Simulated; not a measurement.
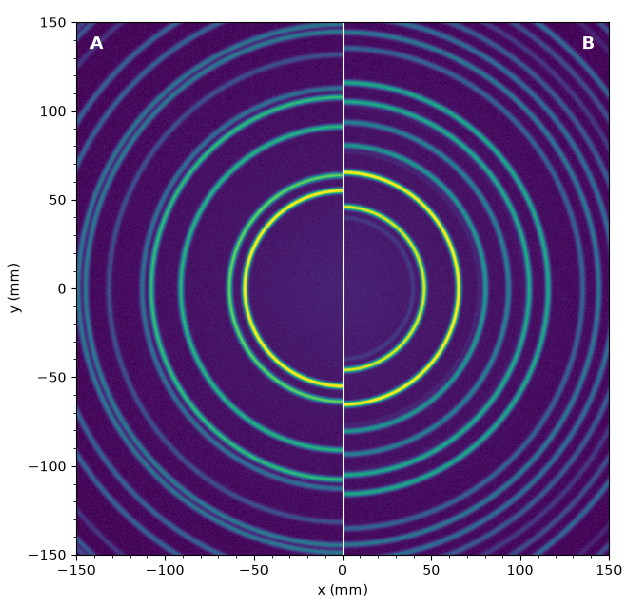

Simulated X-ray powder rings on a flat area detector normal to the beam: λ = 0.4133 Å, sample-to-detector distance 380 mm, axes in mm from the beam centre, for a fine-grained powder without texture. Kinematic intensities with B = 1.0 Å² for all atoms, without absorption; brightness goes as intensity to the power 0.5, clipped at the top, with counting noise. Reflections closer than the ring width show as one ring. The left and right halves show two different samples, each scaled to its strongest ring.

Structure 1:
```cif
data_structure
_symmetry_space_group_name_H-M 'Fm-3m'
_symmetry_Int_Tables_number 225
_cell_length_a 6.8686
_cell_length_b 6.8686
_cell_length_c 6.8686
_cell_angle_alpha 90.000
_cell_angle_beta 90.000
_cell_angle_gamma 90.000
_cell_volume 324.04
loop_
_atom_site_label
_atom_site_type_symbol
_atom_site_symmetry_multiplicity
_atom_site_Wyckoff_symbol
_atom_site_fract_x
_atom_site_fract_y
_atom_site_fract_z
_atom_site_occupancy
Rb1 Rb 8 c 0.25000 0.75000 0.75000 1
O1 O 4 a 0.00000 0.00000 0.00000 1
```

Structure 2:
```cif
data_structure
_symmetry_space_group_name_H-M 'P 1'
_symmetry_Int_Tables_number 1
_cell_length_a 4.9801
_cell_length_b 4.9801
_cell_length_c 4.9801
_cell_angle_alpha 90.000
_cell_angle_beta 90.000
_cell_angle_gamma 90.000
_cell_volume 123.51
loop_
_atom_site_label
_atom_site_type_symbol
_atom_site_fract_x
_atom_site_fract_y
_atom_site_fract_z
_atom_site_occupancy
Rb1 Rb 0.00000 0.00000 0.00000 1
H1 H 0.50000 0.00000 0.00000 1
Rb2 Rb 0.00000 0.50000 0.50000 1
H2 H 0.50000 0.50000 0.50000 1
Rb3 Rb 0.50000 0.00000 0.50000 1
H3 H 0.00000 0.00000 0.50000 1
Rb4 Rb 0.50000 0.50000 0.00000 1
H4 H 0.00000 0.50000 0.00000 1
```

Origins: 1, the end point of a relaxation with the program, DFT, PAW plane waves, pbe; the starting structure was generated, so it need not be a known form of this composition; 2, coordinates from a relaxation (final pressure about 20 GPa) with DFT, PAW plane waves, pbe.

Which structure gives which half?

Answer. Half A is structure 2 (RbH): 111 at 55.1 mm (d = 2.88 Å), 200 at 63.7 mm (d = 2.49 Å), 220 at 91.1 mm (d = 1.761 Å), 311 at 107.7 mm (d = 1.502 Å).
Half B is structure 1 (Rb2O): 200 at 46.0 mm (d = 3.43 Å), 220 at 65.4 mm (d = 2.43 Å), 222 at 80.5 mm (d = 1.983 Å), 400 at 93.5 mm (d = 1.717 Å).

Run times: of two timed runs behind this (inputs of 2 to 3 atoms), the shorter needed 7.9 s of wall time and the longer 11 s, on 2 threads of Arm Neoverse V1 or Arm Neoverse V2. Launch command: `dft run input.yaml --threads 2 --pin off --max-ram 3584MiB --backend cpu --events-out ev --progress --plain --runs-dir out`. The hosts were shared, so the times are rough. The program was a development build.
